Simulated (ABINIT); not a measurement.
Geometry relaxation of In2Se3 (part 1 of 4)

In2Se3 (P-1, 5 atoms in the cell), computed with Kohn-Sham DFT of a periodic cell, PBEsol, JTH PAW PBE v2.0, no spin polarisation (ABINIT 10.8.3).

The structure derives from a Materials Project entry.

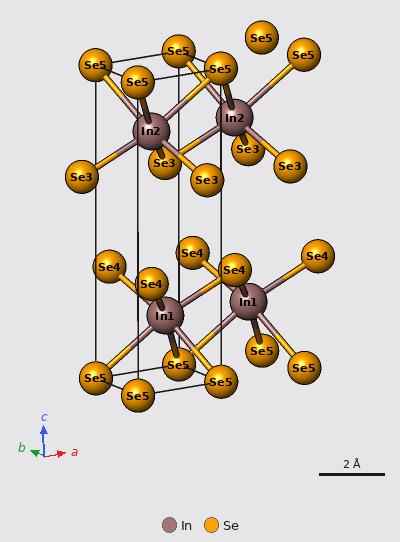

**Figure 1.** The starting structure (ball-and-stick view of the cell of the calculation, repeated 2 × 1 × 1, seen slightly off an axis; bonded neighbours outside the cell are drawn too; atoms are numbered from 1 in the order of the input). An atom can appear more than once, as a periodic image. Near neighbours in the periodic cell (some may lie outside the picture): In has 6 Se at 2.65 to 2.96 Å; Se has 3 In at 2.65 Å; Se has 6 In at 2.96 Å.

The input
```
# Pseudopotentials
pp_dirpath "./"
pseudos "In.GGA_PBE-JTH.xml, Se.GGA_PBE-JTH.xml"

# Structure
acell 3*1.0 Angstrom
rprim
     3.9754087609     0.0000000000     0.0000000000
     1.9860987340     3.4440312671     0.0000000000
     0.0164400351     0.0283337680     9.8640783640
ntypat 2
znucl 49 34
natom 5
typat 1 1 2 2 2
xcart
     7.5145293737     4.3435666540     3.5347672514
     3.7821542454     2.2182522671    15.1056393284
     7.5386964656     4.3890506066    12.6073510075
     3.7579871535     2.1727683144     6.0330555723
     0.0000000000     0.0000000000     0.0000000000
chkprim 0
chksymtnons 0
tolsym 1.0e-6

# Plane-wave basis
ecut 22.0
pawecutdg 44.0
pawxcdev 0
pawovlp -1

# k points
kptopt 1
ngkpt 5 5 2
nshiftk 1
shiftk 0.0 0.0 0.0

# Exchange and correlation
ixc -116133

# Bands and occupations
nband 27
occopt 3
tsmear 0.00183747

# SCF cycle
nstep 100
tolvrs 1.0e-9

# Output
iomode 3
prtwf 0
prtden 0
prteig 0
prtebands 0
enunit 1

# Relaxation
ionmov 2
ntime 60
tolmxf 0.0005
optcell 2
dilatmx 1.08
ecutsm 0.5
```

Run as:
```bash
mpirun --bind-to none -np 4 abinit run.abi > log 2>&1
```

What the program printed
```
.Version 10.8.3 of ABINIT
 Symmetries : space group P-1 (#  2); Bravais aP (primitive triclinic)
================================================================================
 Values of the parameters that define the memory need of the present run
     intxc =       0    ionmov =       2      iscf =      17    lmnmax =      18
     lnmax =       6     mgfft =      90  mpssoang =       3    mqgrid =    6012
     natom =       5  nloc_mem =       2    nspden =       1   nspinor =       1
    nsppol =       1      nsym =       2    n1xccc =       1    ntypat =       2
    occopt =       3   xclevel =       2
       mpw =        5681          nfft =      116640          nkpt =          26
Pmy_natom=         2
 PAW method is used; the additional fine FFT grid is defined by:
   mgfftf=       125    nfftf =    312500
================================================================================
================================================================================

--------------------------------------------------------------------------------
------------- Echo of variables that govern the present computation ------------
--------------------------------------------------------------------------------
 -outvars: echo values of preprocessed input variables --------
            acell      1.8897261259E+00  1.8897261259E+00  1.8897261259E+00 Bohr
              amu      1.14820000E+02  7.89600000E+01
          chkprim           0
      chksymtnons           0
          dilatmx      1.08000000E+00
             ecut      2.20000000E+01 Hartree
           ecutsm      5.00000000E-01 Hartree
           enunit           1
           ionmov           2
              ixc     -116133
         kptrlatt        5    0    0      0    5    0      0    0    2
          kptrlen      3.72810188E+01
            natom           5
            nband          27
            ngfft          36      36      90
          ngfftdg          50      50     125
             nkpt          26
            nstep         100
             nsym           2
            ntime          60
           ntypat           2
           occopt           3
          optcell           2
        pawecutdg      4.40000000E+01 Hartree
          pawovlp     -1.0000000000E+00
         pawxcdev           0
           prtden           0
        prtebands           0
           prteig           0
            prtwf           0
            rprim      3.9754087609E+00  0.0000000000E+00  0.0000000000E+00
                       1.9860987340E+00  3.4440312671E+00  0.0000000000E+00
                       1.6440035100E-02  2.8333768000E-02  9.8640783640E+00
          spgroup           2
           tolmxf      5.00000000E-04
           tolsym      1.00000000E-06
           tolvrs      1.00000000E-09
           tsmear      1.83747000E-03 Hartree
            typat      1  1  2  2  2
           useylm           1
           xangst      3.9765176925E+00  2.2985164858E+00  1.8705182740E+00
                       2.0014298334E+00  1.1738485470E+00  7.9935600833E+00
                       3.9893063668E+00  2.3225855570E+00  6.6715228385E+00
                       1.9886411591E+00  1.1497794758E+00  3.1925555188E+00
                      -2.0232817022E-09 -1.1687311548E-09 -3.3477056494E-09
            xcart      7.5145293737E+00  4.3435666540E+00  3.5347672514E+00
                       3.7821542454E+00  2.2182522671E+00  1.5105639328E+01
                       7.5386964656E+00  4.3890506066E+00  1.2607351008E+01
                       3.7579871535E+00  2.1727683145E+00  6.0330555723E+00
                      -3.8234482927E-09 -2.2085817973E-09 -6.3262468276E-09
             xred      6.6684805955E-01  6.6583122955E-01  1.8962929987E-01
                       3.3315193977E-01  3.3416876978E-01  8.1037069945E-01
                       6.6656119955E-01  6.6881568955E-01  6.7634527954E-01
                       3.3343879977E-01  3.3118430978E-01  3.2365471978E-01
                      -3.3940295019E-10 -3.3655767062E-10 -3.3938352129E-10
            znucl       49.00000   34.00000

================================================================================

 chkinp: Checking input parameters for consistency.

================================================================================
== DATASET  1 ==================================================================

--- !DatasetInfo
iteration_state: {dtset: 1, }
dimensions: {natom: 5, nkpt: 26, mband: 27, nsppol: 1, nspinor: 1, nspden: 1, mpw: 5681, }
cutoff_energies: {ecut:  22.0, pawecutdg:  44.0, }
electrons: {nelect:   4.40000000E+01, charge:   0.00000000E+00, occopt:   3.00000000E+00, tsmear:   1.83747000E-03, }
meta: {optdriver: 0, ionmov: 2, optcell: 2, iscf: 17, paral_kgb: 0, }
...

 Real(R)+Recip(G) space primitive vectors, cartesian coordinates (Bohr,Bohr^-1):
 R(1)=  7.5124338  0.0000000  0.0000000  G(1)=  0.1331127 -0.0767632 -0.0000014
 R(2)=  3.7531827  6.5082759  0.0000000  G(2)=  0.0000000  0.1536505 -0.0004413
 R(3)=  0.0310672  0.0535431 18.6404066  G(3)=  0.0000000  0.0000000  0.0536469
 Unit cell volume ucvol=  9.1138524E+02 bohr^3
 Angles (23,13,12)=  8.98097264E+01  8.99045081E+01  6.00288762E+01 degrees

 Coarse grid specifications (used for wave-functions):

 getcut: wavevector=  0.0000  0.0000  0.0000  ngfft=  36  36  90
         ecut(hartree)=     25.661   => boxcut(ratio)=   2.10134

 Fine grid specifications (used for densities):

 getcut: wavevector=  0.0000  0.0000  0.0000  ngfft=  50  50 125
         ecut(hartree)=     51.322   => boxcut(ratio)=   2.06277

--- Pseudopotential description ------------------------------------------------
- pspini: atom type   1  psp file is ./In.GGA_PBE-JTH.xml
 Pseudopotential format is: paw10
 basis_size (lnmax)=  6 (lmn_size= 18), orbitals=   0   0   1   1   2   2
 Spheres core radius: rc_sph= 2.50644782
 Shapefunction is BESSEL type: shapef(r,l)=aa(1,l)*jl(q(1,l)*r)+aa(2,l)*jl(q(2,l)*r)
 Radius for shape functions =  1.40569481
 Compensation charge density is not taken into account in XC energy/potential

- pspini: atom type   2  psp file is ./Se.GGA_PBE-JTH.xml
 Pseudopotential format is: paw10
 basis_size (lnmax)=  4 (lmn_size=  8), orbitals=   0   0   1   1
 Spheres core radius: rc_sph= 2.21132333
 Shapefunction is BESSEL type: shapef(r,l)=aa(1,l)*jl(q(1,l)*r)+aa(2,l)*jl(q(2,l)*r)
 Radius for shape functions =  2.00656599
 Compensation charge density is not taken into account in XC energy/potential

   6.37465020E+03                                ecore*ucvol(ha*bohr**3)
--------------------------------------------------------------------------------

================================================================================

=== [ionmov= 2] Broyden-Fletcher-Goldfarb-Shanno method (forces)
================================================================================

--- Iteration: ( 1/60) Internal Cycle: (1/1)
--------------------------------------------------------------------------------

---SELF-CONSISTENT-FIELD CONVERGENCE--------------------------------------------

--- !BeginCycle
iteration_state: {dtset: 1, itime: 1, icycle: 1, }
solver: {iscf: 17, nstep: 100, nline: 4, wfoptalg: 10, }
tolerances: {tolvrs: 1.00E-09, }
...

     iter   Etot(hartree)      deltaE(h)  residm     nres2
 ETOT  1  -144.73935375734    -1.447E+02 1.293E-01 7.005E+00
 ETOT  2  -144.91317828312    -1.738E-01 1.113E-02 2.550E+00
 ETOT  3  -144.91143712225     1.741E-03 3.668E-03 6.693E-01
 ETOT  4  -144.91088038437     5.567E-04 2.096E-03 9.522E-03
 ETOT  5  -144.91091400632    -3.362E-05 8.825E-04 8.135E-04
 ETOT  6  -144.91092165347    -7.647E-06 1.507E-03 1.925E-04
 ETOT  7  -144.91092280525    -1.152E-06 1.076E-03 5.729E-05
 ETOT  8  -144.91092364044    -8.352E-07 2.800E-04 1.289E-05
 ETOT  9  -144.91092383709    -1.966E-07 1.545E-04 3.531E-06
 ETOT 10  -144.91092389692    -5.983E-08 1.920E-04 2.963E-07
 ETOT 11  -144.91092390234    -5.412E-09 6.481E-05 6.842E-08
 ETOT 12  -144.91092390227     6.301E-11 1.201E-04 2.707E-08
 ETOT 13  -144.91092390222     5.815E-11 4.031E-05 1.862E-09
 ETOT 14  -144.91092390221     5.798E-12 4.336E-05 2.411E-10

 At SCF step   14       nres2   =  2.41E-10 < tolvrs=  1.00E-09 =>converged.

 Cartesian components of stress tensor (hartree/bohr^3)
  sigma(1 1)=  2.94704471E-05  sigma(3 2)=  1.49561738E-07
  sigma(2 2)=  2.95168260E-05  sigma(3 1)=  1.00316701E-07
  sigma(3 3)=  2.91134325E-05  sigma(2 1)= -2.10959136E-07

--- !ResultsGS
iteration_state: {dtset: 1, itime: 1, icycle: 1, }
comment   : Summary of ground state results
lattice_vectors:
- [  7.5124338,   0.0000000,   0.0000000, ]
- [  3.7531827,   6.5082759,   0.0000000, ]
- [  0.0310672,   0.0535431,  18.6404066, ]
lattice_lengths: [   7.51243,    7.51292,   18.64051, ]
lattice_angles: [ 89.810,  89.905,  60.029, ] # degrees, (23, 13, 12)
lattice_volume:   9.1138524E+02
convergence: {deltae:  5.798E-12, res2:  2.411E-10, residm:  4.336E-05, diffor: null, }
etotal    :  -1.44910924E+02
entropy   :   0.00000000E+00
fermie    :   5.33946596E-02
cartesian_stress_tensor: # hartree/bohr^3
- [  2.94704471E-05,  -2.10959136E-07,   1.00316701E-07, ]
- [ -2.10959136E-07,   2.95168260E-05,   1.49561738E-07, ]
- [  1.00316701E-07,   1.49561738E-07,   2.91134325E-05, ]
pressure_GPa:  -8.6400E-01
xred      :
- [  6.6685E-01,   6.6583E-01,   1.8963E-01, In]
- [  3.3315E-01,   3.3417E-01,   8.1037E-01, In]
- [  6.6656E-01,   6.6882E-01,   6.7635E-01, Se]
- [  3.3344E-01,   3.3118E-01,   3.2365E-01, Se]
- [ -3.3940E-10,  -3.3656E-10,  -3.3938E-10, Se]
cartesian_forces: # hartree/bohr
- [ -4.09354694E-05,  -3.89781021E-05,  -2.49827303E-03, ]
- [  4.09354694E-05,   3.89781021E-05,   2.49827303E-03, ]
- [ -3.72103329E-05,  -3.98033162E-05,  -2.51518346E-05, ]
- [  3.72103329E-05,   3.98033162E-05,   2.51518346E-05, ]
- [ -0.00000000E+00,  -0.00000000E+00,  -0.00000000E+00, ]
force_length_stats: {min:   0.00000000E+00, max:   2.49891239E-03, mean:   1.02357005E-03, }
...

 Integrated electronic density in atomic spheres:
 ------------------------------------------------
 Atom  Sphere_radius  Integrated_density
    1        2.50645         11.08933665
    2        2.50645         11.08933665
    3        2.21132          3.93776770
    4        2.21132          3.93776770
    5        2.21132          3.90646088

---OUTPUT-----------------------------------------------------------------------

 Cartesian coordinates (xcart) [bohr]
  7.51452937370000E+00  4.34356665400000E+00  3.53476725140000E+00
  3.78215424540000E+00  2.21825226710000E+00  1.51056393284000E+01
  7.53869646560000E+00  4.38905060665000E+00  1.26073510075000E+01
  3.75798715350000E+00  2.17276831445000E+00  6.03305557230000E+00
 -3.82344829271622E-09 -2.20858179730892E-09 -6.32624682755212E-09
 Reduced coordinates (xred)
  6.66848059546342E-01  6.65831229551547E-01  1.89629299868986E-01
  3.33151939774852E-01  3.34168769775338E-01  8.10370699452247E-01
  6.66561199553543E-01  6.68815689546483E-01  6.76345279539381E-01
  3.33438799767652E-01  3.31184309780402E-01  3.23654719781852E-01
 -3.39402950189083E-10 -3.36557670621573E-10 -3.39383521286152E-10
 Cartesian forces (fcart) [Ha/bohr]; max,rms= 2.49827E-03 9.12737E-04 (free atoms)
 -4.09354693761274E-05 -3.89781021064440E-05 -2.49827302600512E-03
  4.09354693761274E-05  3.89781021064440E-05  2.49827302600512E-03
 -3.72103328775321E-05 -3.98033162020038E-05 -2.51518346337131E-05
  3.72103328775321E-05  3.98033162020038E-05  2.51518346337131E-05
 -0.00000000000000E+00 -0.00000000000000E+00 -0.00000000000000E+00
 Gradient of E wrt nuclear positions in reduced coordinates (gred)
  3.07525003622354E-04  4.07318535257501E-04  4.65721837395495E-02
 -3.07525003622354E-04 -4.07318535257501E-04 -4.65721837395495E-02
  2.79540162293226E-04  3.98708138502142E-04  4.72127635039243E-04
 -2.79540162293226E-04 -3.98708138502142E-04 -4.72127635039243E-04
  0.00000000000000E+00  0.00000000000000E+00  0.00000000000000E+00
 Scale of Primitive Cell (acell) [bohr]
  1.88972612590778E+00  1.88972612590778E+00  1.88972612590778E+00
 Real space primitive translations (rprimd) [bohr]
  7.51243379663541E+00  0.00000000000000E+00  0.00000000000000E+00
  3.75318266627217E+00  6.50827586388215E+00  0.00000000000000E+00
  3.10671638393110E-02  5.35430616350099E-02  1.86404065924525E+01
 Unitary Cell Volume (ucvol) [Bohr^3]=  9.11385242156033E+02
 Angles (23,13,12)= [degrees]
  8.98097264317736E+01  8.99045080712562E+01  6.00288761890484E+01
 Lengths [Bohr]
  7.51243379663541E+00  7.51292452023823E+00  1.86405093803808E+01
 Stress tensor in cartesian coordinates (strten) [Ha/bohr^3]
  2.94704471011211E-05 -2.10959136339441E-07  1.00316700689537E-07
 -2.10959136339441E-07  2.95168260443365E-05  1.49561738106622E-07
  1.00316700689537E-07  1.49561738106622E-07  2.91134324835653E-05
 Total energy (etotal) [Ha]= -1.44910923902210E+02

--- Iteration: ( 2/60) Internal Cycle: (1/1)
--------------------------------------------------------------------------------

---SELF-CONSISTENT-FIELD CONVERGENCE--------------------------------------------

--- !BeginCycle
iteration_state: {dtset: 1, itime: 2, icycle: 1, }
solver: {iscf: 17, nstep: 100, nline: 4, wfoptalg: 10, }
tolerances: {tolvrs: 1.00E-09, }
...

     iter   Etot(hartree)      deltaE(h)  residm     nres2
 ETOT  1  -144.91180015603    -1.449E+02 2.654E-01 1.795E-01
 ETOT  2  -144.91103227829     7.679E-04 2.156E-02 1.720E-02
 ETOT  3  -144.91101738803     1.489E-05 5.160E-02 5.018E-03
 ETOT  4  -144.91100088107     1.651E-05 6.600E-02 4.522E-04
 ETOT  5  -144.91100076725     1.138E-07 4.047E-02 2.123E-04
 ETOT  6  -144.91100141504    -6.478E-07 4.271E-02 2.266E-05
 ETOT  7  -144.91100156974    -1.547E-07 2.198E-02 6.717E-06
 ETOT  8  -144.91100171556    -1.458E-07 2.658E-02 2.112E-07
 ETOT  9  -144.91100172851    -1.294E-08 1.494E-02 3.056E-07
 ETOT 10  -144.91100172844     6.253E-11 1.652E-02 2.306E-07
 ETOT 11  -144.91100172931    -8.697E-10 9.086E-03 3.278E-08
 ETOT 12  -144.91100172933    -1.361E-11 9.411E-03 1.700E-08
 ETOT 13  -144.91100172930     2.694E-11 5.160E-03 5.998E-09
 ETOT 14  -144.91100172928     1.501E-11 5.201E-03 1.443E-10

 At SCF step   14       nres2   =  1.44E-10 < tolvrs=  1.00E-09 =>converged.
```

A run of the PBEsol cell relaxation behind this (5 atoms in its input) took 8.4 min of wall time on 4 MPI ranks of Arm Neoverse N1. The host was shared with other jobs, which can slow a run.
